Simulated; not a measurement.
The cell of GeO$_{2}$ in space group P4_2/mnm. Origin of the cell: the end point of a relaxation with the program, DFT PBE, scalar-relativistic, plane waves, PAW.

```xyz
6
Lattice="4.4876 0.0000 0.0000 0.0000 4.4876 0.0000 0.0000 0.0000 2.9049" Properties=species:S:1:pos:R:3 pbc="T T T"
Ge    0.0000    0.0000    0.0000
Ge    2.2438    2.2438    1.4525
O     1.3783    1.3783    0.0000
O     0.8655    3.6221    1.4525
O     3.1093    3.1093    0.0000
O     3.6221    0.8655    1.4525
```

Bond valence s = exp((R0 − d)/b), R0 fitted to published crystal structures with b = 0.37 Å, summed over all anions within 5 Å; R0 in Å: Ge4+–O 1.738.

> Calculate the bond-valence sums (anions within 5 Å).

| site | x, y, z | formal valence | bond-valence sum | difference |
| --- | --- | --- | --- | --- |
| Ge1 | 0.000, 0.000, 0.000 | +4 | 3.82 | -0.18 |
| O1 | 0.307, 0.307, 0.000 | −2 | 1.91 | -0.09 |

The global instability index (root mean square of the differences over all atoms) is 0.13 v.u.: moderate strain, common in real structures. Cells relaxed with PBE tend to have slightly long bonds, which would lower such sums; a cell held at other lengths needn't follow.

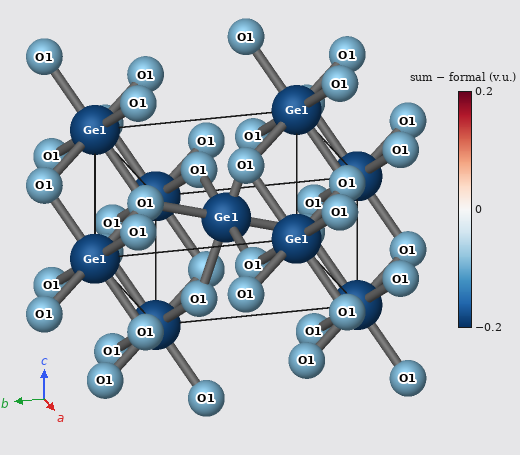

Atoms coloured by sum less the size of the formal valence, view from a free direction.

Run time: the PBE cell relaxation behind this (12 atoms in its input) took 30 s on 2 threads of Arm Neoverse V1, with a peak memory of 0.62 GiB. Launch command: `dft run input.yaml --threads 2 --pin off --max-ram 5120MiB --backend cpu --events-out ev --progress --plain --runs-dir out`. The host was shared, and the program was a development build.
